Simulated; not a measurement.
Run report: TaGe2, geometry relaxation (part 2 of 2)

The same run, continued: TaGe2 (P6₂22, 9 atoms in the cell); DFT PBE+D3(BJ), scalar-relativistic, plane waves, PAW, no spin polarisation; cutoff 420 eV, 9×9×6 k-mesh, Gaussian smearing of 0.1 eV. The structure derives from an entry of the Crystallography Open Database.

Geometry of the input (Å; fractional positions):
```
5.0079  0.0000  0.0000
-2.5039  4.3369  0.0000
0.0000  0.0000  6.7992
Ta 0.5000  0.0000  0.5000
Ta 0.5000  0.5000  0.8333
Ta -0.0000  0.5000  0.1667
Ge 0.1642  0.3285  0.5000
Ge 0.8358  0.1642  0.8333
Ge 0.6715  0.8358  0.1667
Ge 0.8358  0.6715  0.5000
Ge 0.1642  0.8358  0.8333
Ge 0.3285  0.1642  0.1667
```

### Output, continued
```
--- Per-component energies (eV) ---
  E_band       = -648.887339
  E_kinetic    = 1781.764017
  E_local      = -13416.814423  (includes V_loc(G=0)·N_el)
  E_nonlocal   = 2556.407048
  E_hartree    = 5830.413973
  E_xc         = -1117.988635
  E_vxc        = -1012.564930  (∫ρ·V_xc dr)
  E_paw        = -37310.524375  (= ΣΔE_a)
  E_vpaw       = -2218.509459  (= ΣTr[D̂ρ^β])
  E_aug_tail   = 0.002417  (compensation charges beyond the density's cutoff)
  E_ewald      = -13891.797939
  E_disp       = -4.698864  (pairwise vdW)
  E_smearing   = -0.022574  (= −TS)
  E_closure    = -0.000000  (closes the sum)
  Σ components = -55573.259355   (vs F -55573.259355, Δ=0.00e0)
--- Forces (eV/Å), atoms counted from 1 ---
  atom   1  Ta     0.00000000    -0.00000000     0.00000000
  atom   2  Ta    -0.00000000    -0.00000000    -0.00000000
  atom   3  Ta     0.00000000     0.00000000    -0.00000000
  atom   4  Ge     0.00000000    -0.00147661    -0.00000000
  atom   5  Ge     0.00127879    -0.00073831     0.00000000
  atom   6  Ge     0.00127879     0.00073831    -0.00000000
  atom   7  Ge    -0.00000000     0.00147661     0.00000000
  atom   8  Ge    -0.00127879     0.00073831    -0.00000000
  atom   9  Ge    -0.00127879    -0.00073831     0.00000000
  max |Σ_I F_I| component: 5.98e-17 eV/Å
--- Stress (GPa, compression-positive) ---
        0.024913      -0.000000      -0.000000
       -0.000000       0.024913       0.000000
       -0.000000      -0.000000       0.040076
  P = ⅓ Tr σ = 0.0300 GPa (0.300 kbar)
--- Band table (eV; the first three rows and the last of 48) ---
  k-point 0: bands = ["-51.3489", "-51.3390", "-51.3390", "-17.9839", "-17.9839", "-17.9658", "-17.9194", "-17.9194", "-17.8654", "-17.8479", "-17.8400", "-17.8400", "-8.0842", "-8.0191", "-8.0191", "-7.9990", "-7.9990", "-7.9532", "-7.9507", "-7.9507", "-7.9500", "-7.9428", "-7.9380", "-7.9358", "-7.9358", "-7.9338", "-7.9338", "-7.9227", "-7.9227", "-7.9082", "-7.8912", "-7.8912", "-7.8897", "-7.8897", "-7.8881", "-7.8638", "-7.8626", "-7.8586", "-7.8586", "-7.8543", "-7.8543", "-7.8123", "3.0234", "6.2016", "6.2016", "9.6512", "9.6512", "10.5779", "11.0391", "11.1014", "11.1014", "13.0381", "13.0381", "13.2321", "14.2917", "14.2917", "14.3722", "14.3722", "14.3999", "14.5611", "14.5611", "15.1929", "17.6732", "19.2363", "19.5124", "19.5124", "19.9058", "20.0515", "20.3305", "20.3305", "20.5618", "20.5618", "20.7737", "21.1237"]
  k-point 1: bands = ["-51.3485", "-51.3412", "-51.3373", "-18.0013", "-17.9623", "-17.9611", "-17.9210", "-17.9200", "-17.8708", "-17.8522", "-17.8495", "-17.8273", "-8.0778", "-8.0234", "-8.0186", "-8.0110", "-7.9809", "-7.9649", "-7.9613", "-7.9587", "-7.9534", "-7.9383", "-7.9366", "-7.9357", "-7.9356", "-7.9282", "-7.9259", "-7.9254", "-7.9144", "-7.9067", "-7.9027", "-7.8913", "-7.8877", "-7.8875", "-7.8726", "-7.8650", "-7.8638", "-7.8622", "-7.8600", "-7.8561", "-7.8510", "-7.8165", "3.1272", "5.3619", "7.0334", "9.3946", "9.9642", "10.6710", "10.9814", "10.9825", "11.4549", "12.1123", "12.9196", "12.9620", "14.1469", "14.4048", "14.4328", "14.5931", "14.6697", "14.6763", "15.1300", "15.1578", "17.9227", "19.0107", "19.5220", "19.5446", "20.0134", "20.1454", "20.1691", "20.1824", "20.2556", "20.6201", "20.7553", "20.8063"]
  k-point 2: bands = ["-51.3473", "-51.3434", "-51.3362", "-18.0122", "-17.9526", "-17.9350", "-17.9267", "-17.9226", "-17.8862", "-17.8586", "-17.8535", "-17.8184", "-8.0596", "-8.0325", "-8.0227", "-8.0094", "-7.9818", "-7.9785", "-7.9722", "-7.9649", "-7.9631", "-7.9372", "-7.9339", "-7.9303", "-7.9280", "-7.9272", "-7.9262", "-7.9160", "-7.9098", "-7.9051", "-7.8936", "-7.8914", "-7.8868", "-7.8857", "-7.8715", "-7.8692", "-7.8638", "-7.8627", "-7.8583", "-7.8570", "-7.8472", "-7.8272", "3.4340", "4.5853", "7.7562", "9.2279", "10.2895", "10.8219", "10.9337", "10.9868", "11.1193", "12.2628", "12.2851", "12.3985", "14.1213", "14.3545", "14.4941", "14.6499", "14.7091", "14.8814", "15.0024", "16.5873", "18.2040", "18.7876", "19.4292", "19.5937", "19.7090", "19.9984", "20.0748", "20.2525", "20.6409", "20.6546", "20.7190", "20.7351"]
  k-point 47: bands = ["-51.3455", "-51.3407", "-51.3407", "-18.0012", "-17.9916", "-17.9916", "-17.9011", "-17.9011", "-17.8680", "-17.8428", "-17.8428", "-17.8377", "-8.0610", "-8.0294", "-8.0294", "-8.0211", "-8.0211", "-7.9910", "-7.9896", "-7.9544", "-7.9544", "-7.9501", "-7.9501", "-7.9480", "-7.9332", "-7.9245", "-7.9245", "-7.9215", "-7.9063", "-7.9063", "-7.8862", "-7.8862", "-7.8672", "-7.8651", "-7.8605", "-7.8605", "-7.8575", "-7.8575", "-7.8541", "-7.8511", "-7.8511", "-7.8221", "5.8876", "5.8876", "6.0732", "7.1472", "7.1472", "8.4871", "11.8419", "11.9091", "11.9091", "11.9126", "13.9985", "13.9985", "14.1148", "14.1148", "14.1467", "14.4382", "16.0124", "16.0124", "16.6768", "16.6768", "17.6370", "18.6780", "18.6780", "18.7364", "19.2840", "19.2840", "19.7121", "19.7121", "19.8079", "20.0646", "20.5067", "21.1965"]
--- Relaxed structure (4 steps of the walk, 3 accepted, 1 SCFs on fresh bases) ---
  F+E_penalty+E_count = -55573.25935493 eV   max|allowed force component| = 1.477e-3 eV/Å   (the final SCF, on the basis selected at the relaxed cell)
  cell:  # Å, volume = 142.6797 Å³
    - [4.942725353858991, -2.4329528622726434e-33, -1.7030670035908503e-33]
    - [-2.4713626769294956, 4.280525720371315, -1.6990092364137166e-18]
    - [-2.4774272432770358e-33, -2.663612590836423e-18, 6.743705530639643]
  atoms:
    - { symbol: Ta, position: [0.5000000000000001, 0.0, 0.5000000000000001] }
    - { symbol: Ta, position: [0.5, 0.5, 0.8333333333333335] }
    - { symbol: Ta, position: [-5.545929598486912e-17, 0.5, 0.1666666666666667] }
    - { symbol: Ge, position: [0.1639589328709862, 0.32791786574197235, 0.5000000000000001] }
    - { symbol: Ge, position: [0.8360410671290138, 0.1639589328709862, 0.8333333333333335] }
    - { symbol: Ge, position: [0.6720821342580278, 0.8360410671290139, 0.1666666666666667] }
    - { symbol: Ge, position: [0.8360410671290137, 0.6720821342580275, 0.5000000000000001] }
    - { symbol: Ge, position: [0.16395893287098634, 0.8360410671290139, 0.8333333333333335] }
    - { symbol: Ge, position: [0.32791786574197246, 0.1639589328709862, 0.1666666666666667] }
```

### Trajectory as extended XYZ (Å, eV, eV/Å), 5 frames, from step=1 to step=5
```
9
Lattice="5.0079 0.0000 0.0000 -2.5039 4.3369 0.0000 0.0000 0.0000 6.7992" Properties=species:S:1:pos:R:3:forces:R:3 step=1 energy=-55573.17791 pressure_GPa=-5.09
Ta    2.5039    0.0000    3.3996    0.0000   0.0000   0.0000
Ta    1.2520    2.1685    5.6660    0.0000   0.0000   0.0000
Ta   -1.2520    2.1685    1.1332    0.0000   0.0000   0.0000
Ge    0.0000    1.4246    3.3996    0.0000   0.0011   0.0000
Ge    3.7741    0.7123    5.6660   -0.0010   0.0006   0.0000
Ge    1.2702    3.6247    1.1332   -0.0010  -0.0006   0.0000
Ge    2.5039    2.9124    3.3996    0.0000  -0.0011   0.0000
Ge   -1.2702    3.6247    5.6660    0.0010  -0.0006   0.0000
Ge    1.2337    0.7123    1.1332    0.0010   0.0006   0.0000
9
Lattice="4.8417 0.0000 0.0000 -2.4209 4.1930 0.0000 0.0000 0.0000 6.6966" Properties=species:S:1:pos:R:3:forces:R:3 step=2 energy=-55573.07476 pressure_GPa=8.67 accepted=F
Ta    2.4209    0.0000    3.3483    0.0000   0.0000   0.0000
Ta    1.2104    2.0965    5.5805    0.0000   0.0000   0.0000
Ta   -1.2104    2.0965    1.1161    0.0000   0.0000   0.0000
Ge    0.0000    1.3845    3.3483    0.0000  -0.1787   0.0000
Ge    3.6427    0.6922    5.5805    0.1547  -0.0893   0.0000
Ge    1.2219    3.5008    1.1161    0.1547   0.0893   0.0000
Ge    2.4209    2.8086    3.3483    0.0000   0.1787   0.0000
Ge   -1.2219    3.5008    5.5805   -0.1547   0.0893   0.0000
Ge    1.1990    0.6922    1.1161   -0.1547  -0.0893   0.0000
9
Lattice="4.9498 0.0000 0.0000 -2.4749 4.2867 0.0000 0.0000 0.0000 6.7468" Properties=species:S:1:pos:R:3:forces:R:3 step=3 energy=-55573.25996 pressure_GPa=-0.49
Ta    2.4749    0.0000    3.3734    0.0000   0.0000   0.0000
Ta    1.2375    2.1433    5.6223    0.0000   0.0000   0.0000
Ta   -1.2375    2.1433    1.1245    0.0000   0.0000   0.0000
Ge    0.0000    1.4053    3.3734    0.0000   0.0063   0.0000
Ge    3.7328    0.7026    5.6223   -0.0055   0.0032   0.0000
Ge    1.2579    3.5840    1.1245   -0.0055  -0.0032   0.0000
Ge    2.4749    2.8814    3.3734    0.0000  -0.0063   0.0000
Ge   -1.2579    3.5840    5.6223    0.0055  -0.0032   0.0000
Ge    1.2170    0.7026    1.1245    0.0055   0.0032   0.0000
9
Lattice="4.9427 0.0000 0.0000 -2.4714 4.2805 0.0000 0.0000 0.0000 6.7437" Properties=species:S:1:pos:R:3:forces:R:3 step=4 energy=-55573.26084 pressure_GPa=0.04
Ta    2.4714    0.0000    3.3719    0.0000   0.0000   0.0000
Ta    1.2357    2.1403    5.6198    0.0000   0.0000   0.0000
Ta   -1.2357    2.1403    1.1240    0.0000   0.0000   0.0000
Ge    0.0000    1.4037    3.3719    0.0000  -0.0015   0.0000
Ge    3.7271    0.7018    5.6198    0.0013  -0.0007   0.0000
Ge    1.2558    3.5787    1.1240    0.0013   0.0007   0.0000
Ge    2.4714    2.8769    3.3719    0.0000   0.0015   0.0000
Ge   -1.2558    3.5787    5.6198   -0.0013   0.0007   0.0000
Ge    1.2156    0.7018    1.1240   -0.0013  -0.0007   0.0000
9
Lattice="4.9427 0.0000 0.0000 -2.4714 4.2805 0.0000 0.0000 0.0000 6.7437" Properties=species:S:1:pos:R:3:forces:R:3 step=5 energy=-55573.25936 pressure_GPa=0.03
Ta    2.4714    0.0000    3.3719    0.0000   0.0000   0.0000
Ta    1.2357    2.1403    5.6198    0.0000   0.0000   0.0000
Ta   -1.2357    2.1403    1.1240    0.0000   0.0000   0.0000
Ge    0.0000    1.4037    3.3719    0.0000  -0.0015   0.0000
Ge    3.7271    0.7018    5.6198    0.0013  -0.0007   0.0000
Ge    1.2558    3.5787    1.1240    0.0013   0.0007   0.0000
Ge    2.4714    2.8769    3.3719    0.0000   0.0015   0.0000
Ge   -1.2558    3.5787    5.6198   -0.0013   0.0007   0.0000
Ge    1.2156    0.7018    1.1240   -0.0013  -0.0007   0.0000
```

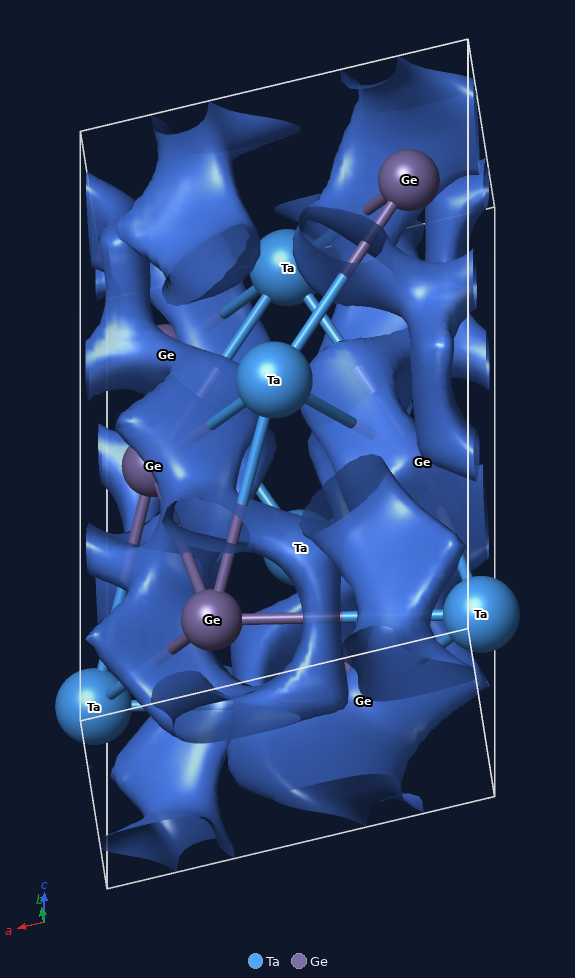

Fig. 1: Isosurface of the electron localisation function at 0.45 (blue), seen at an oblique angle. Only the valence region is drawn (cores and ρ < 0.01 e/Å³ removed). Sticks mark near contacts. The outline is the cell set on symmetry axes. Profiles from the grid: Ge–Ge (2.65 Å): the ELF is about 0.50 at the midpoint; no shared electron pair. Ta–Ge (2.67 Å): the ELF is about 0.40 at the midpoint; no localised pair between them. In a PAW calculation such maps are meaningful between the atoms, not at the nuclei.

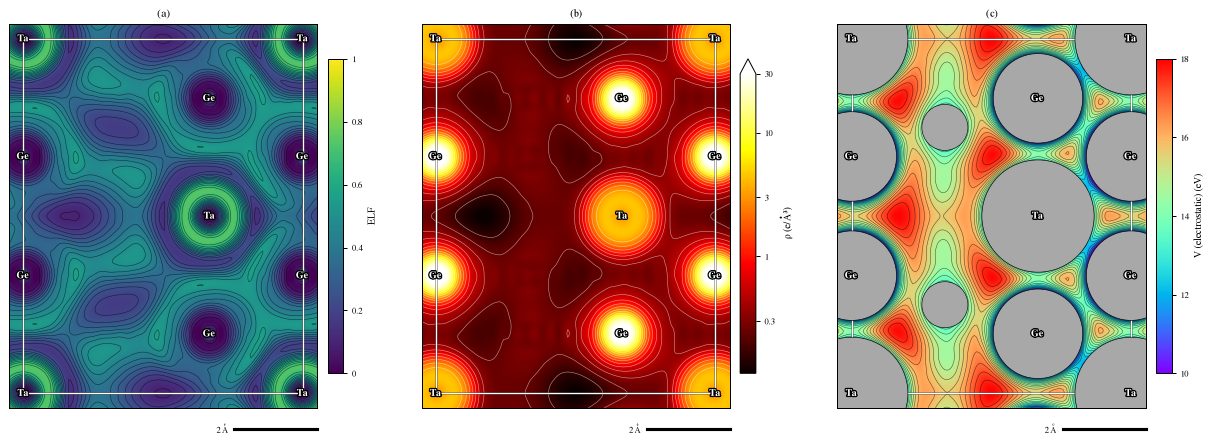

Fig. 2: (a) electron localisation function; (b) valence pseudo-density; (c) electrostatic potential (local pseudopotential plus Hartree) felt by an electron on the (110) plane of the conventional cell. Grey discs, where drawn, cover atomic cores. Ge–Ge (2.65 Å): ρ at the midpoint is about 0.34 e/Å³; the ELF is about 0.50 at the midpoint (no localised pair between them). Ta–Ge (2.67 Å): ρ is about 0.37 e/Å³ halfway; the ELF is about 0.40 at the midpoint; no localised pair between them. Ta–Ge (2.84 Å): ρ is about 0.28 e/Å³ halfway; the ELF is about 0.40 at the midpoint (no localised pair between them). Away from the nuclei the density in this plane falls to 0.11 e/Å³ at its lowest. The strong features right at Ta lie inside the PAW spheres (semicore, d or f shells) and say nothing about bonding. Outside the cores the potential energy rises away from the atoms and is highest about 1.8 Å from the nearest atoms; outside the discs it spans about 8 eV, and its zero is arbitrary.

Time and hardware: a run of the PBE+D3(BJ) cell relaxation behind this (9 atoms in its input) took 23 s (wall time) on 4 threads of AMD EPYC 9R45 (Zen 5), with a peak memory of 0.86 GiB. The command was `dft run input.yaml --threads 4 --pin off --max-ram 10240MiB --backend cpu --events-out ev --progress --plain --runs-dir out`. The host was shared, and the program was a development build.
